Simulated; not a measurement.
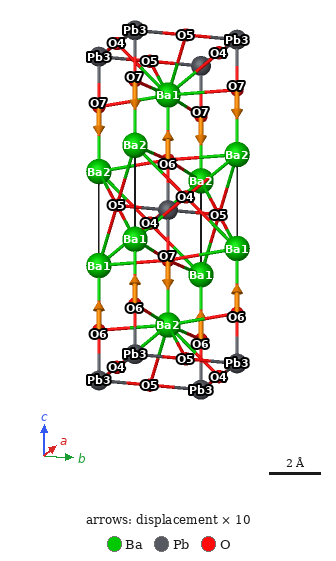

This is a relaxation of solid Ba2PbO4 (set up in I4/mmm) (coarse preliminary run). The starting structure is drawn; orange arrows show the displacements (the part carried along by the change of the cell is left out), 10 times their true length.

A ball-and-stick model of the conventional cell (2 times the calculation's cell), seen from a free direction. Lengths and directions refer to the drawn axes.

The calculation used an electronic-structure code, DFT PBE, scalar-relativistic, plane waves, PAW.

Input file:
```yaml
crystal:
  lattice:
    - [-2.148, 2.148, 6.65]
    - [2.148, -2.148, 6.65]
    - [2.148, 2.148, -6.65]
  atoms:
    - { symbol: Ba, position: [0.355, 0.355, 0.0] }
    - { symbol: Ba, position: [0.645, 0.645, 0.0] }
    - { symbol: Pb, position: [0.0, 0.0, 0.0] }
    - { symbol: O, position: [0.0, 0.5, 0.5] }
    - { symbol: O, position: [0.5, 0.0, 0.5] }
    - { symbol: O, position: [0.155, 0.155, 0.0] }
    - { symbol: O, position: [0.845, 0.845, 0.0] }
basis:
  ecutwfc: 420
kpoints:
  mp_grid: { grid: [6, 6, 6] }
hamiltonian:
  xc: pbe
scf:
  occupations: { method: gaussian, width: 0.1 }
output:
  forces: true
  stress: true
  eigenvalues: true
relax:
  adjacent_minimum: "off"
  f_tol: 0.05
  max_steps: 80
  cell: { stress_tol: 0.5 }
```

Which element moves most?

Oxygen: up to 0.12 Å, against 0.01 Å for barium.

What did the optimiser do to the structure, and how much energy did it gain?

The largest moves relative to the cell, 0.12 Å, are those of O6 and O7. O6 goes along +c. Largest moves by element: O 0.12 Å, Ba 0.01 Å. Pb stays in place. The volume changes by +3.9 %, with a = b 4.296 → 4.386 Å (+2.1 %), c 13.300 → 13.265 Å (−0.3 %). Among the contacts that change: Ba1–O6 2.660 → 2.537 Å, Pb3–O6 2.062 → 2.179 Å, Ba1–O7 3.041 → 3.112 Å, Ba1–Pb3 3.598 → 3.646 Å. Among the angles between lasting bonds that change: Ba1–O7–Ba1 175.0° → 170.3°, Ba1–O7–Ba2 92.5° → 94.8°, Ba1–O7–Pb3 87.5° → 85.2°. The space group stays I4/mmm (No. 139). Over 3 accepted moves (5 points after the start) the energy falls by 42.5 meV per atom. Largest force component: 2 eV/Å at the start, 0.029 eV/Å at the end. The pressure goes from 6.00 to 0.28 GPa. The line search rejected the trial step at point 1 of the run, counted from 0. The SCF was repeated once at an unchanged geometry on a basis and grid sized afresh for the cell, which shifted the energy by 2.3 meV per atom at most.

Run time: a run of the PBE cell relaxation behind this (7 atoms in its input) took 62 s on one thread (processor not recorded). The program was a development build.
